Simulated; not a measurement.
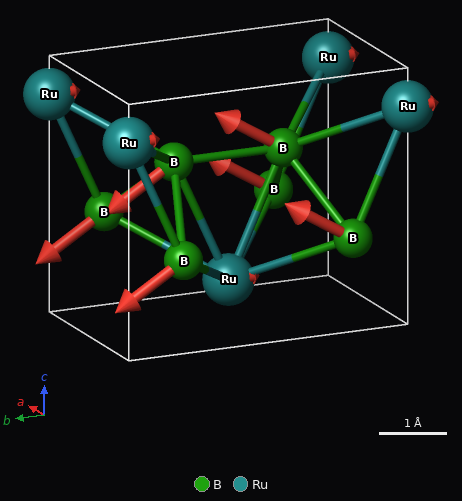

Normal modes of crystalline B2Ru, at the zone centre. The optical levels lie at 142, 210, 279, 437, 448, 466, 564, 577, 644, 665, 678, 688, 705, 712, 830 cm⁻¹. One mode is drawn. The red arrows are the displacements of the atoms (eigenvector over the root of the mass), of arbitrary overall length and sign. The picture is a ball-and-stick view of the cell of the calculation, seen from a free direction.

The calculation used an electronic-structure code, DFT LDA, scalar-relativistic, plane waves, PAW. Set-up: plane-wave cutoff 420 eV; k-point mesh 12 × 8 × 10; occupations fermi dirac; smearing width 0.15 eV; no spin polarisation.

The frequencies depend somewhat on the k-mesh and the smearing.

Question: Which of these frequencies is the drawn mode's?

Answer: The level at 437 cm⁻¹. This is the B₂u mode, optical level 4 of 15, counted from below, infrared-active by symmetry. The kinetic energy is shared as B 86 %, Ru 14 %. In this calculation the crystal has no gap, so free carriers would screen its infrared response.

The LDA phonon run behind this took 2.1 min (wall time) on 2 threads of Intel Xeon Platinum 8259CL (Skylake/Cascade Lake), with a peak memory of 1.6 GiB. The host was shared, so the time is rough. The program was a development build.
